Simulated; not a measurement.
```
Ru Pb O
1.0
     3.98458    0.00000    0.00000
     0.00000    3.98458    0.00000
     0.00000    0.00000    3.98458
Ru Pb O
1 1 3
Direct
  0.00000 0.00000 0.00000
  0.50000 0.50000 0.50000
  0.00000 0.00000 0.50000
  0.00000 0.50000 0.00000
  0.50000 0.00000 0.00000
```

Space group Pm-3m; a structure taken from a database or generated by program, which may or may not match a known phase; computed pressure about −7 GPa in this cell; spin-polarised.

Computed with DFT PBEsol, scalar-relativistic, plane waves, PAW.

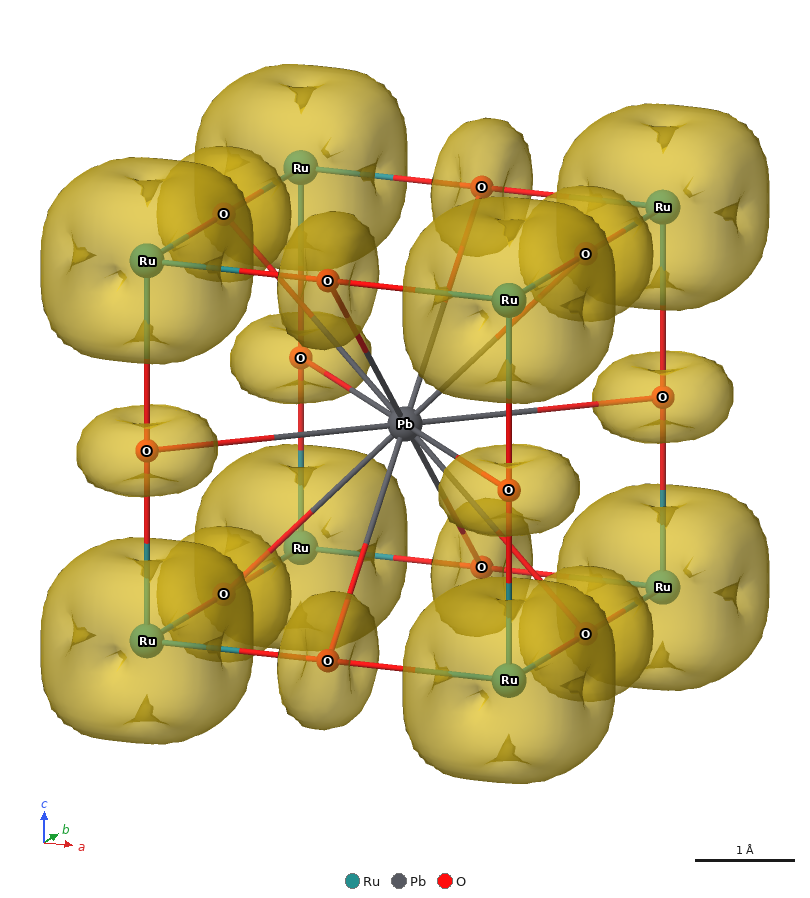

RuPbO3. Isosurface of the spin density (up minus down) at +0.04 e/Å³ (yellow), seen slightly off an axis. Sticks mark near contacts.

Q: Which atoms carry the moments, and with what signs?

A: The largest spin moments sit on Ru: +0.8 μB in one cell of 5 atoms, with smaller moments on other sites: O (up to +0.12 μB): parallel moments (a ferromagnetic arrangement) in this solution. The cell of the calculation (5 atoms) carries 1.5 μB of net spin moment.

Run time: the PBEsol single point behind this (5 atoms in its input) needed 1.9 min of wall time on one thread of Intel Xeon Platinum 8259CL (Skylake/Cascade Lake), with a peak memory of 0.54 GiB. The host was shared with other jobs. The program was a development build.
